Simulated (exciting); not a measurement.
**Ge: 7 runs along one coordinate**

System: Ge (Cmmm, 1 atom in the cell).
Method: Kohn-Sham DFT of a periodic cell, PBEsol, all-electron LAPW+lo, shipped species files, no spin polarisation (exciting sodium).

The 7 runs differ only in the geometry, by an even scaling of the cell at fixed fractional positions. The structure derives from a Materials Project entry.

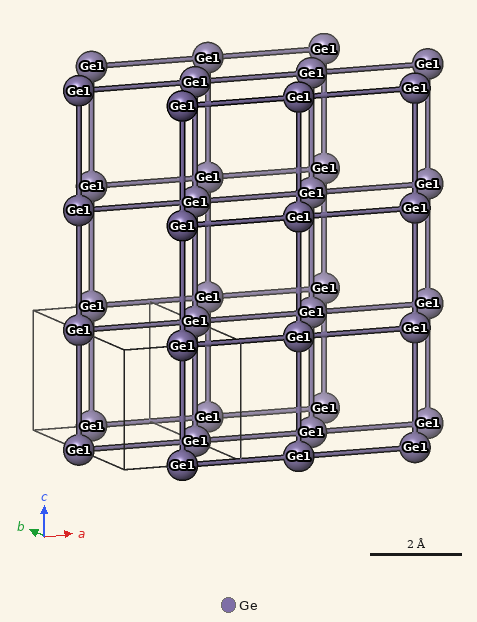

Figure 1. The structure of run 4 (ball-and-stick view of the cell 2 times as large as that of the calculation, set on its symmetry axes, repeated 3 × 1 × 3, seen slightly off an axis; atoms are numbered from 1 in the order of the input). An atom can appear more than once, as a periodic image.

## Input of run 4
```
<input>
  <title>Ge</title>
  <structure speciespath="./" tshift="false">
    <crystal scale="1">
      <basevect>2.640228965295 -4.914263022707 0.000000000000</basevect>
      <basevect>2.640228965295 4.914263022707 0.000000000000</basevect>
      <basevect>0.000000000000 0.000000000000 5.098917610975</basevect>
    </crystal>
    <species speciesfile="Ge.xml" rmt="2">
      <atom coord="0.500000000000 0.500000000000 0.000000000000"/>
    </species>
  </structure>
  <groundstate do="fromscratch" ngridk="11 11 10" rgkmax="9" gmaxvr="14" lmaxapw="10" lmaxmat="10" lmaxvr="8" xctype="GGA_PBE_SOL" stype="Fermi Dirac" swidth="0.00183747" nempty="8" ValenceRelativity="iora*" epsengy="1e-05" epspot="1e-05" maxscl="60" tforce="true" outputlevel="normal"/>
</input>
```

Command:
```bash
OMP_NUM_THREADS=1 exciting_smp
```

Lattice vectors (Å) and fractional positions of run 4:
```
   1.397149   -2.600516    0.000000
   1.397149    2.600516    0.000000
   0.000000    0.000000    2.698231
Ge  0.500000  0.500000  0.000000
```

Run 6 has the same physical settings and fractional positions; its lattice vectors (Å) are:
```
   1.415535   -2.634737    0.000000
   1.415535    2.634737    0.000000
   0.000000    0.000000    2.733738
```

## Results, with one run withheld

| run | volume per atom (Å³) | free energy per atom, from the lowest run given (meV) |
| --- | --- | --- |
| 1 | 18.431 | 0.00 |
| 2 | 18.823 | 1.69 |
| 3 | 19.215 | 6.95 |
| 4 | 19.607 | 15.40 |
| 5 | 19.999 | 26.59 |
| 6 | 20.391 | ? |
| 7 | 20.783 | 56.37 |

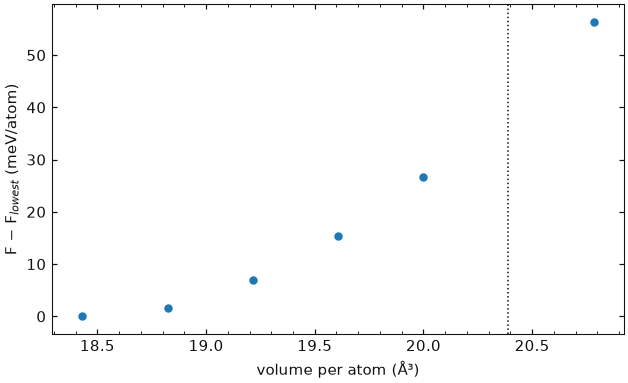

Figure 2. Free energy per atom of the runs given; the dotted line marks run 6.

What should run 6 give?

A cubic polynomial in V^(−2/3) (the Birch–Murnaghan form), fitted to the 6 runs given, misses them by at most 0.03 meV per atom. With x = V^(−2/3) − 0.13826 Å⁻², it reads F = 11.679 − 4704.5 x + 4.6997e+05 x² + 6.8178e+05 x³ (meV per atom). At run 6 it gives 40.37 meV per atom, and the run itself gives 40.41. The fit has its minimum at 18.452 Å³ per atom, where V d²F/dV² gives 76 GPa. Cell shape and fractional positions are held, so this is the stiffness under even scaling; the relaxed bulk modulus wasn't computed.

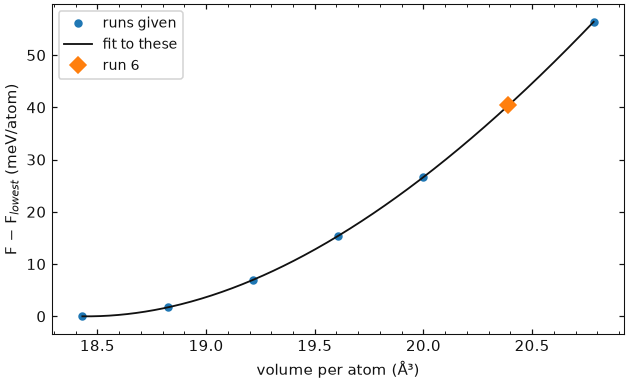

Figure 3. The fit and the withheld run.

## Some lines of the output (run 6)
```
[...]
 Absolute change in total energy   (target) :  0.266874E-03  ( 0.100000E-04)
 Total energy                               :     -2097.56391801
 Fermi energy                               :         0.23629588
 DOS at Fermi energy (states/Ha/cell)       :        14.38229481
 Absolute change in total energy   (target) :  0.423469E-04  ( 0.100000E-04)
 Total energy                               :     -2097.56391927
 Fermi energy                               :         0.23629589
 DOS at Fermi energy (states/Ha/cell)       :        14.38230024
 Absolute change in total energy   (target) :  0.125894E-05  ( 0.100000E-04)
 Total energy                               :     -2097.56391877
 DOS at Fermi energy (states/Ha/cell)       :        14.38229280
 Absolute change in total energy   (target) :  0.497939E-06  ( 0.100000E-04)
 Total energy                               :     -2097.56391924
 DOS at Fermi energy (states/Ha/cell)       :        14.38230038
```

Wall time of the runs: PBEsol single point, 83 s; PBEsol equation of state (6 runs), 74 s to 2.2 min each. They ran on one thread of AMD EPYC 7R43 (Zen 3). This isn't a like-for-like benchmark. The hosts were shared with other jobs.
